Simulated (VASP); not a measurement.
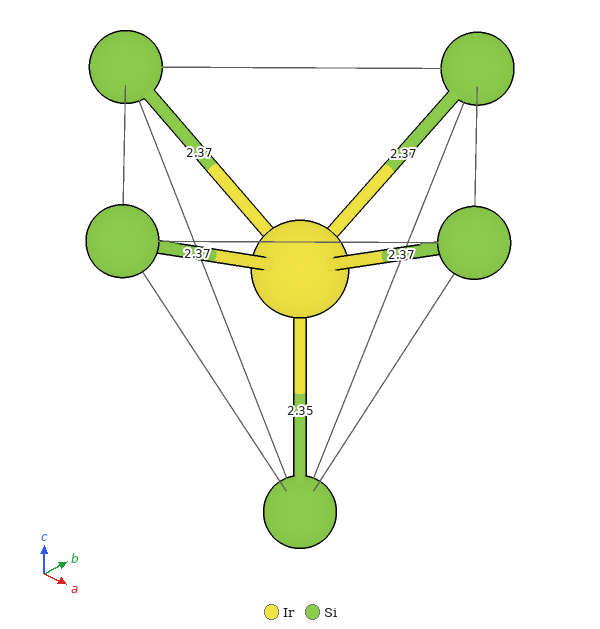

Coordination of Ir in CaSi3Ir (I4mm); bond lengths in Å. The shape measure S (0 to 100) is the computed least-squares distance from an ideal polyhedron; S = 0 means ideal. Source: a cell listed in the Materials Project, as set up for an electronic-structure calculation.

What geometry does the central atom have?

Answer. IrSi5: a clearly distorted square pyramid (coordination number 5, S = 1.79; next best trigonal bipyramid, S = 6.7).

Estimate τ5 from the two largest angles.

Answer. The largest angles are 124.3° and 124.3°, so τ5 = 0.00 (1 for a trigonal bipyramid, 0 for a square pyramid).

Cost: the PBE single point behind this (5 atoms in its input) needed 8.8 min (wall time) on one MPI rank of AMD EPYC 7R13 (Zen 3). Launch command: `mpirun -np 1 vasp_std > vasp.out`. The host was shared with other jobs.
